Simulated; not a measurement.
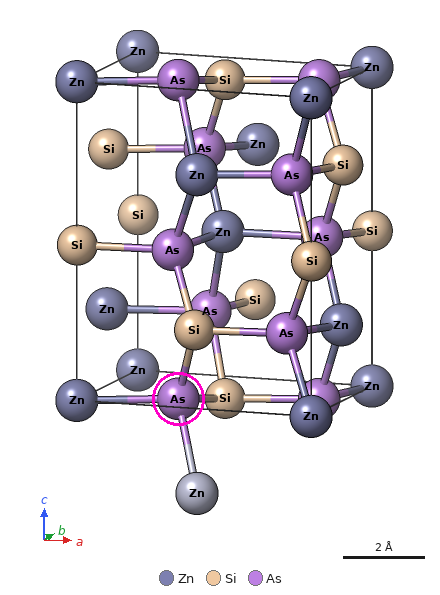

Shown here is a ball-and-stick view of the crystal, taken slightly off an axis. The unit cell is drawn as a box. The neighbours of the ringed atom that lie outside the box are added in fainter colours.

The composition is ZnSiAs₂.

> What extended units do the bonds make?

The bonds build a three-dimensional framework.

> Identify the circled atom and its coordination.

It is an arsenic atom, bonded to two Zn and two Si in a distorted tetrahedral arrangement (about 2.5 to 2.7 Å to Zn, 2.3 Å to Si).

> Name the symmetric structure of which this is a distorted version.

It is a distorted form of a body-centred tetragonal structure, space group I-42d (No. 122) within 0.45 Å: chalcopyrite.

The cell started as a structure listed in the Materials Project. The cell is a frame of a molecular-dynamics run on it. It went into a calculation with the program.

At this level of theory the cell isn't at rest (forces up to 2.0 eV/Å), so its distances can differ from those at equilibrium, the more so the softer the solid.
